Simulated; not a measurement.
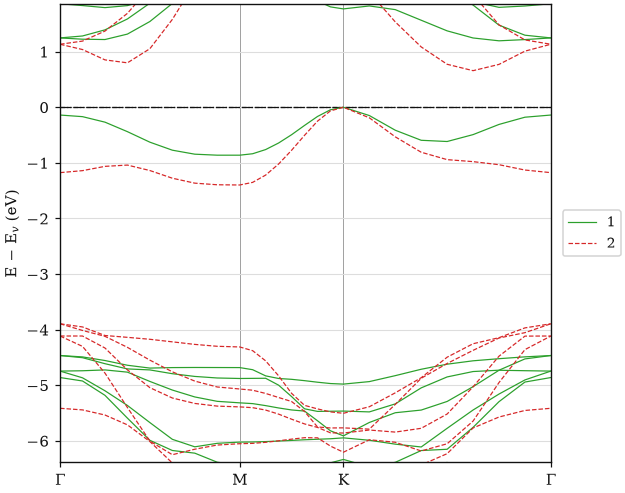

Band structures of ZrCl₂ (slab), 3 atoms in the cell, in two conditions, on a common k axis. Each is counted from its own valence-band top. Level of theory: DFT PBE+D3(BJ), scalar-relativistic, plane waves, PAW, no spin polarisation.

> Which set of bands belongs to which condition: +4 % biaxial strain or −4 % biaxial strain?

1: +4 % biaxial strain; 2: −4 % biaxial strain. With +4 % biaxial strain the gap along the path is 1.19 eV, indirect; with −4 % biaxial strain the gap along the path is 0.66 eV, indirect.

The top valence band spans 0.9 eV in the first set and 1.4 eV in the second.

Cost: of two timed runs behind this (PBE+D3(BJ) relaxation; inputs of 3 atoms), the shorter needed 27 s of wall time and the longer 33 s, on one thread (processor not recorded). The program was a development build.
